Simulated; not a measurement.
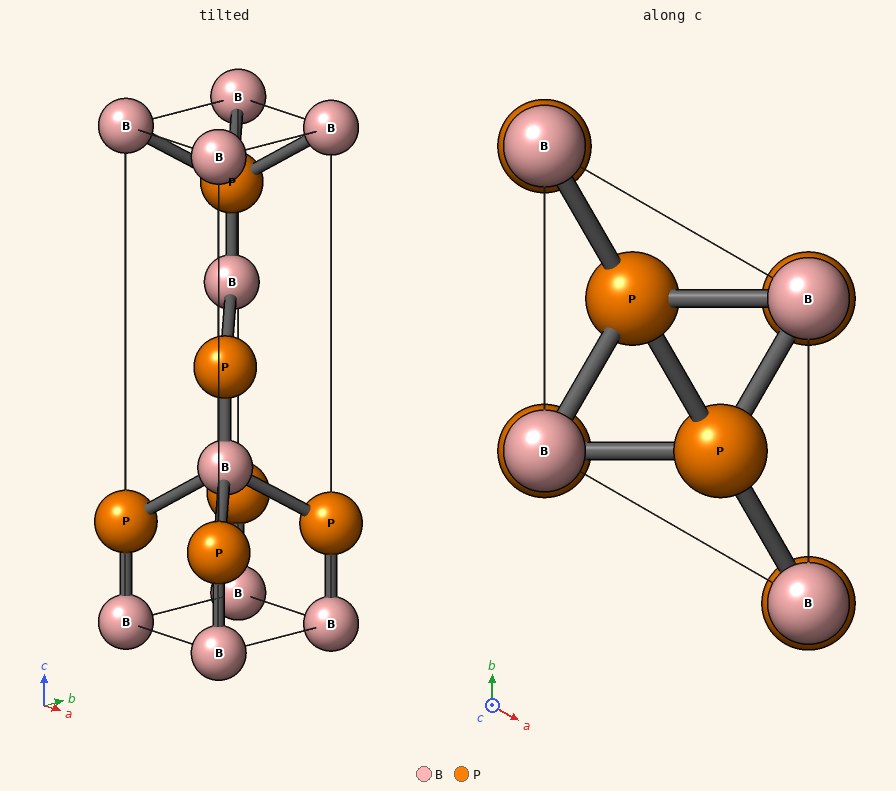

Ball-and-stick drawing of the structure, looking slightly off an axis and along the c axis. The box is the conventional unit cell; atoms on or close to its faces, edges and corners are drawn wherever they repeat. Cell: a = 3.209 Å, b = 3.209 Å, c = 7.860 Å, α = 90.00°, β = 90.00°, γ = 120.00°.

The formula is BP. The symmetry is that of R3m (No. 160), on a rhombohedral (trigonal R) lattice. Atoms per cell: 6 (3 B, 3 P). Each B has four P in a distorted tetrahedral arrangement at about 1.6 to 2.1 Å. The coordination shell of P holds four B in a distorted tetrahedral arrangement at about 1.6 to 2.1 Å. The bonds build a three-dimensional framework.

Provenance: a structure as deposited in the Crystallography Open Database. The cell was then strained or its atoms displaced on purpose. It was the input of a calculation with the program.

At this level of theory the run's own cell isn't at rest (compressed, at 22 GPa and force components up to 7.2 eV/Å), so its distances can differ from those at equilibrium, the more so the softer the solid.

Cost: the PBE single point behind this (2 atoms in its input) took 2.3 s of wall time on one thread of Intel Xeon Platinum 8488C (Sapphire Rapids), with a peak memory of 0.37 GiB. Command: `dft run input.yaml --threads 1 --pin off --max-ram 2560MiB --backend cpu --events-out ev --progress --plain --runs-dir out`. The host was shared, and the program was a development build.
